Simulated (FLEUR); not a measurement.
# Energy of CuO along an even scaling of the cell

System: CuO (Cccm, 4 atoms in the cell).
Method: Kohn-Sham DFT of a periodic cell, LDA, all-electron, no spin polarisation (FLEUR MaX-R8.1 (later development tree)).

The 5 runs differ only in the geometry, by an even scaling of the cell at fixed fractional positions. The structure derives from a Materials Project entry.

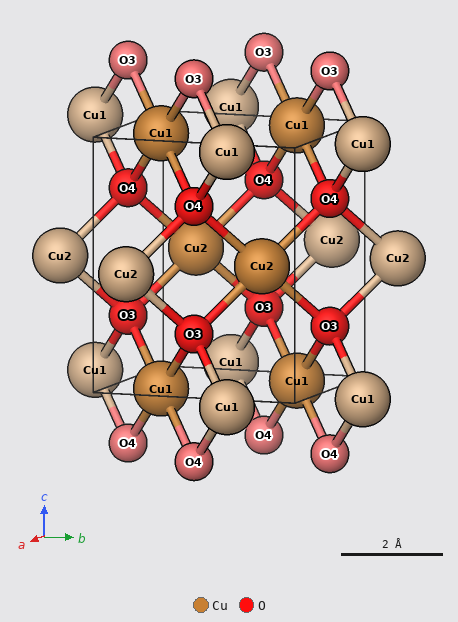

Figure 1. The structure of run 3 (ball-and-stick view of the cell 2 times as large as that of the calculation, set on its symmetry axes, seen slightly off an axis; neighbours outside the cell are drawn fainter; atoms are numbered from 1 in the order of the input). An atom can appear more than once, as a periodic image.

**Input of run 3**
```
<?xml version="1.0" encoding="UTF-8" standalone="no"?>
<fleurInput fleurInputVersion="0.39">
   <comment>
      CuO                                                                                                 
   </comment>
   <calculationSetup>
      <cutoffs Kmax="5.21" Gmax="16.2" GmaxXC="16.2" numbands="0"/>
      <scfLoop itmax="60" minDistance="0.00001" maxIterBroyd="15" imix="Anderson" alpha="0.05" precondParam="0.0" spinf="2.0" sdNocoIR="T"/>
      <coreElectrons ctail="T" frcor="F" kcrel="0" coretail_lmax="0"/>
      <xcFunctional name="vwn" relativisticCorrections="F"/>
      <magnetism jspins="1"/>
      <soc l_soc="F" theta="0.0" phi="0.0" spav="F"/>
      <expertModes spex="0" secvar="F"/>
      <geometryOptimization l_f="F" forcealpha="1.0" forcemix="BFGS" epsdisp="0.00001" epsforce="0.00001"/>
      <ldaU l_linMix="F" mixParam="0.05" spinf="1.0"/>
   </calculationSetup>
   <cell>
      <bzIntegration valenceElectrons="50.0" mode="hist" fermiSmearingEnergy="0.00183747">
         <kPointListSelection listName="default-1"/>
         <!-- k-points included here -->
         <xi:include xmlns:xi="http://www.w3.org/2001/XInclude" href="kpts.xml"> </xi:include>
      </bzIntegration>
      <!-- symmetry operations included here -->
      <xi:include xmlns:xi="http://www.w3.org/2001/XInclude" href="sym.xml"> </xi:include>
      <bulkLattice scale="1.0000000000">
         <bravaisMatrix>
            <row-1>    3.7623842428426126    -4.0696196956323298     0.0000000000000000</row-1>
            <row-2>    3.7623842428426126     4.0696196956323298     0.0000000000000000</row-2>
            <row-3>    0.0000000000000000     0.0000000000000000     9.7432918381566296</row-3>
         </bravaisMatrix>
      </bulkLattice>
   </cell>
   <atomSpecies>
      <species name="Copper (Cu)" element="Cu" atomicNumber="29">
         <mtSphere radius="1.88" gridPoints="641" logIncrement="0.019"/>
         <atomicCutoffs lmax="8" lnonsphr="8"/>
         <electronConfig flipSpins="F">
            <coreConfig>(1s1/2) (2s1/2) (2p1/2) (2p3/2)</coreConfig>
            <valenceConfig>(3s1/2) (3p1/2) (3p3/2) (4s1/2) (3d3/2) (3d5/2)</valenceConfig>
            <stateOccupation state="(4s1/2)" spinUp="0.500000" spinDown="0.500000"/>
         </electronConfig>
         <energyParameters s="4" p="4" d="3" f="4"/>
         <lo type="SCLO" l="0" n="3" eDeriv="0"/>
         <lo type="SCLO" l="1" n="3" eDeriv="0"/>
         <lo type="SCLO" l="1" n="3" eDeriv="1"/>
         <lo type="SCLO" l="2" n="3" eDeriv="2"/>
         <lo type="SCLO" l="3" n="4" eDeriv="2"/>
      </species>
      <species name="Oxygen (O)" element="O" atomicNumber="8">
         <mtSphere radius="1.44" gridPoints="489" logIncrement="0.022"/>
         <atomicCutoffs lmax="8" lnonsphr="8"/>
         <electronConfig flipSpins="F">
            <coreConfig>(1s1/2)</coreConfig>
            <valenceConfig>(2s1/2) (2p1/2) (2p3/2)</valenceConfig>
            <stateOccupation state="(2p1/2)" spinUp="0.666667" spinDown="0.666667"/>
            <stateOccupation state="(2p3/2)" spinUp="1.333333" spinDown="1.333333"/>
         </electronConfig>
         <energyParameters s="2" p="2" d="3" f="4"/>
         <lo type="SCLO" l="0" n="2" eDeriv="2"/>
         <lo type="SCLO" l="1" n="2" eDeriv="2"/>
         <lo type="SCLO" l="2" n="3" eDeriv="2"/>
      </species>
   </atomSpecies>
   <atomGroups>
      <atomGroup species="Copper (Cu)">
         <relPos label="                   1">1.000/2.000 .0000000000 .0000000000</relPos>
         <relPos label="                   2">.0000000000 1.000/2.000 1.000/2.000</relPos>
         <force calculate="T" relaxXYZ="TTT"/>
      </atomGroup>
      <atomGroup species="Oxygen (O)">
         <relPos label="                   3">1.000/2.000 1.000/2.000 1.000/4.000</relPos>
         <relPos label="                   4">1.000/2.000 1.000/2.000 -1.000/4.000</relPos>
         <force calculate="T" relaxXYZ="TTT"/>
      </atomGroup>
   </atomGroups>
   <output dos="F" band="F" slice="F">
      <checks vchk="F" cdinf="F"/>
      <bandDOS minEnergy="-.5*Htr" maxEnergy="0.5*Htr" sigma="0.015" storeEVData="T"/>
      <vacuumDOS vacdos="F" integ="F" star="F" nstars="0" locx1="0.0" locy1="0.0" locx2="0.0" locy2="0.0" nstm="0" tworkf="0.0"/>
      <unfoldingBand unfoldBand="F" supercellX="1" supercellY="1" supercellZ="1"/>
      <plotting iplot="0" polar="F">
         <plot TwoD="T" vec1="  1.0  0.0  0.0" vec2="  0.0  1.0  0.0" vec3="  0.0  0.0  1.0" zero="  0.0  0.0  0.0" file="plot"/>
      </plotting>
      <chargeDensitySlicing numkpt="0" minEigenval="0.0" maxEigenval="0.0" nnne="0" pallst="F"/>
      <specialOutput eonly="F"/>
      <moessbauerParams electricFieldGradient="T" isomerShift="T" coreHyperfine="T" valenceHyperfine="T"/>
      <magneticCircularDichroism mcd="F" energyLo="-10.0" energyUp="0.0"/>
   </output>
  <!-- We include the file relax.xml here to enable relaxations (see documentation) -->
  <xi:include xmlns:xi="http://www.w3.org/2001/XInclude" href="relax.xml"> <xi:fallback/> </xi:include>
</fleurInput>
```

Command:
```bash
inpgen -f crystal.txt -profile fastHighL; fleur_MPI
```

Run 2 has the same physical settings and fractional positions; its lattice vectors (Å) are:
```
   1.964060   -2.124444    0.000000
   1.964060    2.124444    0.000000
   0.000000    0.000000    5.086245
```

**Results, with one run withheld**

```tsv
run	volume per atom (Å³)	free energy per atom, from the lowest run given (meV)
1	10.390	0.00
2	10.611	?
3	11.053	31.36
4	11.496	71.87
5	11.717	96.70
```

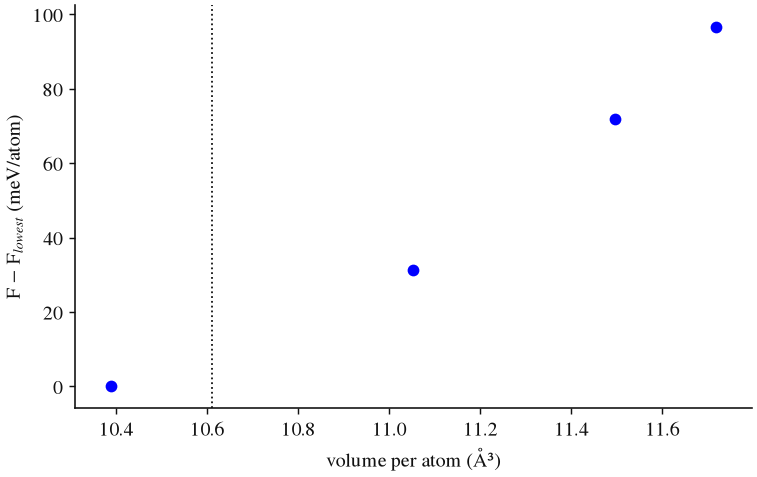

Figure 2. Free energy per atom of the runs given; the dotted line marks run 2.

Estimate the energy of run 2 from the others.

A quadratic polynomial in V^(−2/3) (the Birch–Murnaghan form), fitted to the 4 runs given, misses them by at most 0.03 meV per atom. With x = V^(−2/3) − 0.20043 Å⁻², it reads F = 38.597 − 6872.3 x + 2.9688e+05 x² (meV per atom). At run 2 it gives 5.99 meV per atom, and the run itself gives 5.92. The fit has no minimum inside this range.

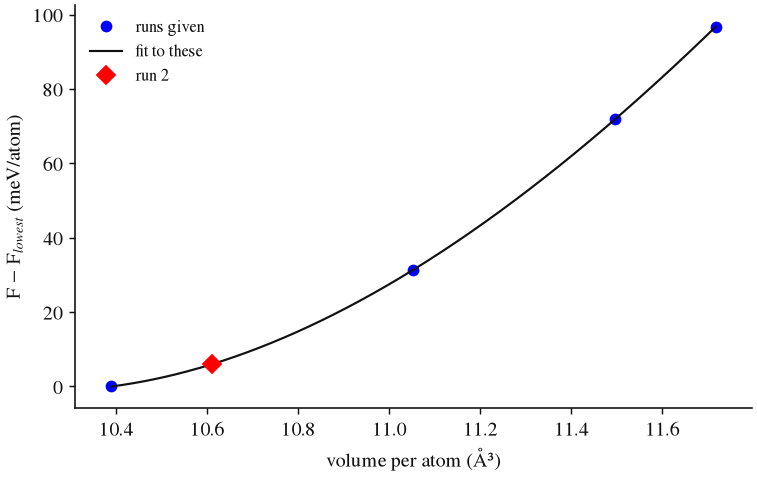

Figure 3. The fit and the withheld run.

**Output (run 2)**
```
Welcome to FLEUR        (www.flapw.de)
      MaX-Release 8.1          (www.max-centre.eu)

 ========== k-point set info ==========
 Selected k-point list: default-1
 k-point list type: mesh
 9 x 9 x 5
 Number of k points: 75

 ------------Calculation Setup---------------------------
 Number of MPI-tasks      :            1
 Number of PE/node        :            1
 Number of OMP-threads    :            1
 Most efficient MPI parallelization for:
           1           3           5          15          25          75
 Additional eigenvalue parallelization possible
 Number of basis functions:          838
 Approximate size of matrices (H+S) per k-point:         0.010 GB
 --------------------------------------------------------

 Iteration:     1   Distance:      48.68300487 me/bohr^3

 Iteration:     2   Distance:      36.66189601 me/bohr^3

 Iteration:     3   Distance:      15.10704260 me/bohr^3

 Iteration:     4   Distance:      11.80382435 me/bohr^3

 Iteration:     5   Distance:       5.94550808 me/bohr^3

 Iteration:     6   Distance:       1.74185433 me/bohr^3

 Iteration:     7   Distance:       0.96618894 me/bohr^3

 Iteration:     8   Distance:       0.70582425 me/bohr^3

 Iteration:     9   Distance:       0.07338094 me/bohr^3

 Iteration:    10   Distance:       0.00920580 me/bohr^3

 Iteration:    11   Distance:       0.00537869 me/bohr^3

 Iteration:    12   Distance:       0.00142549 me/bohr^3

 Iteration:    13   Distance:       0.00090778 me/bohr^3

 Iteration:    14   Distance:       0.00005124 me/bohr^3

 Iteration:    15   Distance:       0.00003775 me/bohr^3

 Iteration:    16   Distance:       0.00003082 me/bohr^3

 Iteration:    17   Distance:       0.00001699 me/bohr^3

 Iteration:    18   Distance:       0.00000631 me/bohr^3

 ********************************************************************
 Run finished successfully
 Stop message:
   all done
 ********************************************************************
```

Notes: The run has no spin polarisation, so a magnetic state may lie lower.

Time and hardware: 5 timed runs behind this (LDA equation of state; inputs of 4 atoms) needed 4.8 to 6.1 min of wall time each (median 5.4 min), on one thread of Arm Neoverse V2. The hosts were shared with other jobs.
